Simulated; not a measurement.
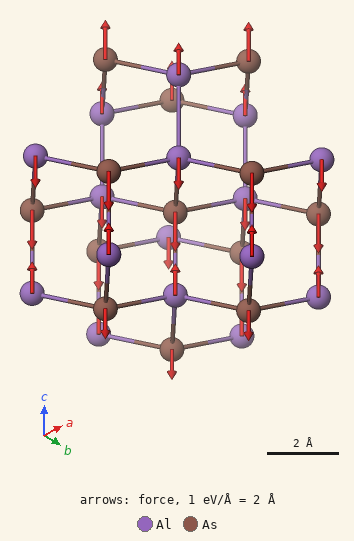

Starting geometry of an interface cell of composition AlAs with the computed forces as red arrows. A ball-and-stick model of the atoms within 5.0 Å of the atom that moves most (axes of the cell of the calculation), seen from a free direction.

Case: antiphase boundary on (1 1 1), species swapped.

All numbers below come from an electronic-structure code, DFT PBE, scalar-relativistic, plane waves, PAW. Settings: plane-wave cutoff 420 eV; k-point mesh 12 × 12 × 2; occupations gaussian; smearing width 0.05 eV; no spin polarisation; cell relaxed at fixed a, b, alpha, beta, gamma; force threshold 0.02 eV/Å; at most 45 steps.

Q: What follows when this structure is relaxed?

A: It isn't relaxed: the largest force vector, on As atoms, is 0.59 eV/Å. The final displacements follow the starting forces only in part (cosine between the two patterns 0.71). The energy falls by 0.110 eV per cell of the calculation in 2 accepted moves (3 points after the start). The largest force component goes from 0.59 to 0.019 eV/Å. The pressure goes from 1.27 to 0.51 GPa. The SCF was repeated once at an unchanged geometry on a basis and grid sized afresh for the cell, which shifted the energy by 0.6 meV per cell of the calculation at most. The largest moves relative to the cell, 0.11 Å, are those of As atoms. By element the largest moves are As 0.11 Å, Al 0.05 Å. The volume changes by +1.1 %, with a = b unchanged at 4.050 Å, c 19.841 → 20.065 Å (+1.1 %). Among the contacts that change: Al–Al 2.480 → 2.603 Å, Al–As 2.480 → 2.430 Å, Al–As 2.480 → 2.498 Å. The run took 34 s on 2 threads of AMD EPYC 9R45 96-Core Processor (Zen 5), on a shared host, peak memory 0.95 GiB.
